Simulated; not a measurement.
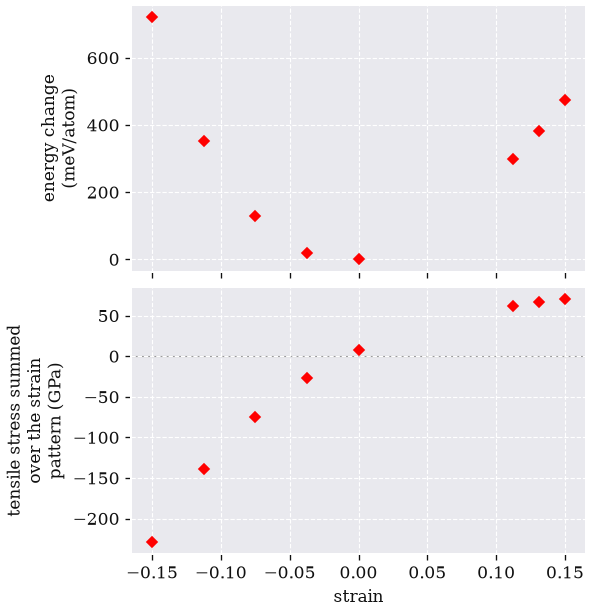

The plot gives the computed energy change and tensile stress summed over the strain pattern against strain for MgO, space group P-6m2 (No. 187).

The given structure:
```yaml
crystal:
  lattice:
    - [2.93802, 0.00000, 0.00000]
    - [-1.46901, 2.54440, 0.00000]
    - [0.00000, 0.00000, 2.67968]
  atoms:
    - { symbol: Mg, position: [0.00000, 0.00000, 0.00000] }
    - { symbol: O, position: [0.33333, 0.66667, 0.50000] }
```

Method: homogeneous strain of a crystal along one Voigt pattern with engineering shear, fractional coordinates fixed, by plane-wave density functional theory with PAW datasets, free energies less that of the undisturbed cell; scalar-relativistic. Level: PBEsol, no spin polarisation.

- wave cutoff: 420 eV
- k mesh: 9×9×8
- occupations: Gaussian
- smearing width: 0.05 eV
- k shift: (0, 0, 0) (mesh steps)
- start: as given
- strain pattern: (1, 1, 0, 0, 0, 0) (xx yy zz yz xz xy with engineering shear)

The points at strain 0.0375 and 0.0750 are left out of the plot. What values does the calculation give there?

```
strain  energy change (meV/atom)  tensile stress summed over the strain pattern (GPa)
0.0375                        50                                                   32
0.0750                       153                                                   50
```

Note: odd k mesh can miss points on the zone edge; reference crystal is not relaxed.

Time and hardware: 10 of the runs behind this (PBEsol single point; inputs of 2 atoms) needed 1.2 to 1.8 s of wall time each (median 1.6 s), on one thread (processor not recorded). Launch command: `dft run input.yaml --threads 1 --pin off --max-ram 1228MiB --backend cpu --events-out ev --progress --plain --runs-dir out`. The program was a development build.
